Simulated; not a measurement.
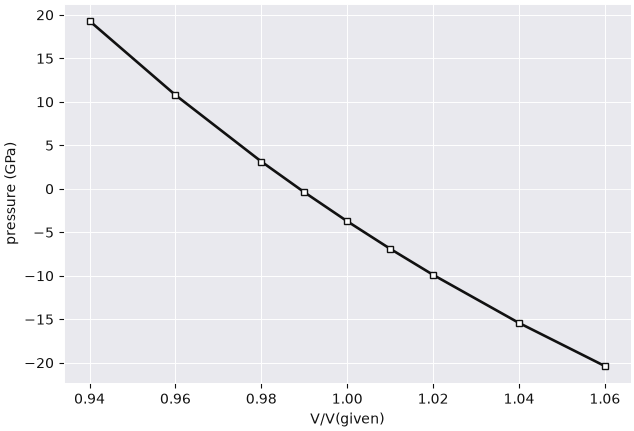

The plot gives the computed pressure against V/V(given) for NbN, space group P6_3/mmc (No. 194).

The given structure:
```
CELL_PARAMETERS angstrom
2.96700 0.00000 0.00000
-1.48350 2.56950 0.00000
0.00000 0.00000 5.53800
ATOMIC_POSITIONS crystal
Nb 0.33333 0.66667 0.25000
Nb 0.66667 0.33333 0.75000
N 0.00000 0.00000 0.00000
N 0.00000 0.00000 0.50000
```

Calculation: periodic Kohn-Sham DFT of a crystal at fixed atoms, scaled to the stated factor times the given cell; pressure positive in compression. Level: PBEsol.

- method: frozen-core PAW
- relativity: scalar
- k mesh: 14×14×7
- occupations: Fermi–Dirac
- smearing width: 0.05 eV
- wave cutoff: 420 eV
- PAW set: soft_2

V(given) is 10.56 Å³/atom.

From this curve and the settings, what does the calculation give for the largest field gradient Vzz at the same points?

The largest field gradient Vzz rises from 3.627 1e21 V/m² at V/V(given) 0.94 to 4.160 1e21 V/m² at 1.06.

| V/V(given) | largest field gradient Vzz (1e21 V/m²) |
| --- | --- |
| 0.94 | 3.627 |
| 0.96 | 3.745 |
| 0.98 | 3.850 |
| 0.99 | 3.898 |
| 1.00 | 3.942 |
| 1.01 | 3.984 |
| 1.02 | 4.025 |
| 1.04 | 4.097 |
| 1.06 | 4.160 |

Limits of the calculation: PAW files made with PBE; field gradient without spin-orbit coupling on heavy atoms; no gap: field gradients move with the k mesh; the atomic fractions, and in a volume scan the shape, are frozen while scaling, which makes layered, chain and framework solids too stiff.

Time and hardware: 9 timed runs behind this (inputs of 4 atoms) took 2.1 to 16 s of wall time each (median 2.5 s), on one thread of AMD EPYC 9R45 (Zen 5). Launch command: `dft run input.yaml --threads 1 --pin off --max-ram 6144MiB --backend cpu --events-out ev --progress --plain --runs-dir out`. The hosts were shared with other jobs. The program was a development build.
